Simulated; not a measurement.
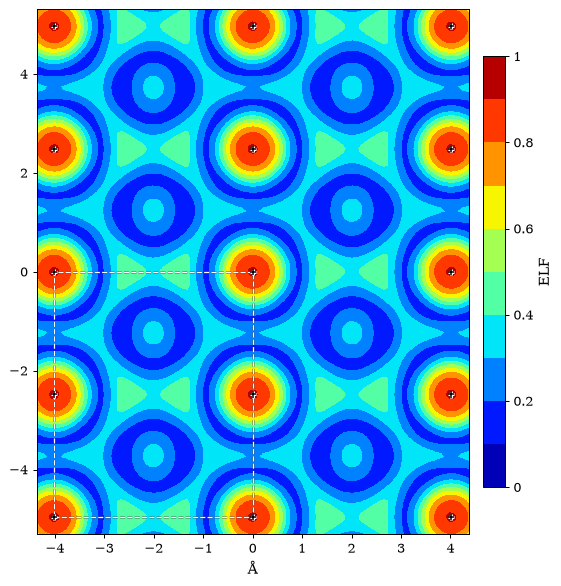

The electron localisation function on a plane through atoms (crosses mark nuclei in the plane).

Theory: DFT PBE, scalar-relativistic, plane waves, PAW.

Candidates:
A. TiAs, a = 3.67 Å, b = 6.10 Å, c = 6.35 Å, α = 90.00°, β = 90.00°, γ = 90.00°. Space group P6₃/mmc; a structure from a database of computed crystals, not necessarily the ambient phase; computed without spin polarisation.
B. NbAs, a = 3.33 Å, b = 3.33 Å, c = 12.29 Å, α = 90.00°, β = 90.00°, γ = 90.00°. Space group I4₁md; changed on purpose from its base cell (biaxial strain in the a-b plane, c and atoms relaxed: -4.0 %); computed pressure about 8 GPa in this cell.
C. Mn, a = 4.02 Å, b = 4.96 Å, c = 4.96 Å, α = 120.00°, β = 90.00°, γ = 90.00°. Space group P6₃/mmc; a structure from a database of computed crystals, not necessarily the ambient phase; the program warned that a starting moment wasn't kept; spin-polarised, but the moments vanished.

Question: Which candidate gave the map?

Answer: Candidate C: Mn on the (010) plane of the calculation cell, which holds Mn. Mn–Mn (2.48 Å): the ELF is about 0.30 at the midpoint: no localised pair shows between them.

Cost: 3 timed runs behind this (PBE cell relaxation; inputs of 8 atoms) took 93 s to 3.1 min of wall time each, on one thread of Intel Xeon 6975P-C (Granite Rapids). Launch command: `dft run input.yaml --threads 1 --pin off --max-ram 2560MiB --backend cpu --events-out ev --progress --plain --runs-dir out`. The hosts were shared, and the program was a development build.
